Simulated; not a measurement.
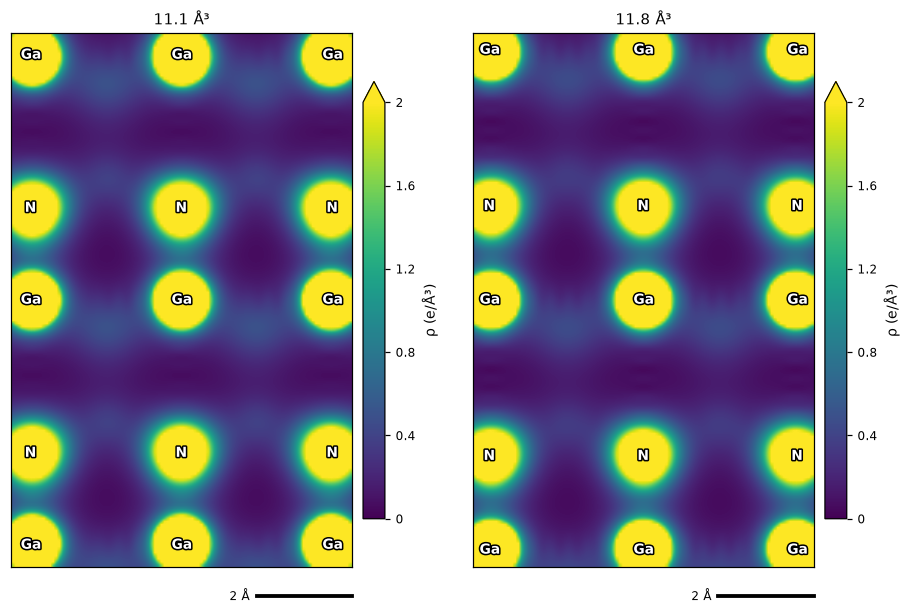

GaN. The valence electron density of cells scaled evenly to different volumes (given per atom above each panel), on the (010) plane of each (indices in the axes of the cell below), at one length scale and on one colour scale.

Level of theory: Kohn-Sham DFT of a periodic cell, r2SCAN with rVV10, built-in PAW.

The density is the valence pseudo-density of a PAW calculation; it isn't the true density close to the nuclei.

The largest cell:

```xyz
4
Lattice="3.2218 0.0000 0.0000 -1.6109 2.7902 0.0000 0.0000 0.0000 5.2340" Properties=species:S:1:pos:R:3 pbc="T T T"
Ga    1.6109    0.9301    2.6170
Ga    0.0000    1.8601    0.0000
N     1.6109    0.9301    4.5797
N     0.0000    1.8601    1.9627
```

| volume (Å³/atom) | Ga–N contact in the plane (Å) | ρ at its midpoint (e/Å³) | pressure (GPa) | gap on the mesh (eV) | 
| --- | --- | --- | --- | --- |
| 11.08 | 1.924 | 0.799 | 4.0 | 2.49 | 
| 11.31 | 1.937 | ? | ? | ? | 
| 11.76 | 1.963 | 0.720 | −7.4 | 2.07 | 

What values belong in the row with question marks?

Over the known rows ln ρ falls by 2.67 per Å of Ga–N distance (the line through the two), which gives 0.772 e/Å³ at 1.937 Å; the calculation gives 0.781 e/Å³. For the pressure, a straight line in volume between the neighbouring rows gives 0.1 GPa; the calculation gives −0.2, lower because pressure rises ever faster on compression. For the gap on the mesh, a straight line in volume between the neighbouring rows gives 2.35 eV; the calculation gives 2.34.

Run times: 3 timed runs behind this (inputs of 4 atoms) took 3.3 to 3.6 s of wall time each, on 2 threads of Intel Xeon 6975P-C (Granite Rapids). Launch command: `dft run input.yaml --threads 2 --pin off --max-ram 5120MiB --backend cpu --events-out ev --progress --plain --runs-dir out`. The hosts were shared, so the times are rough. The program was a development build.
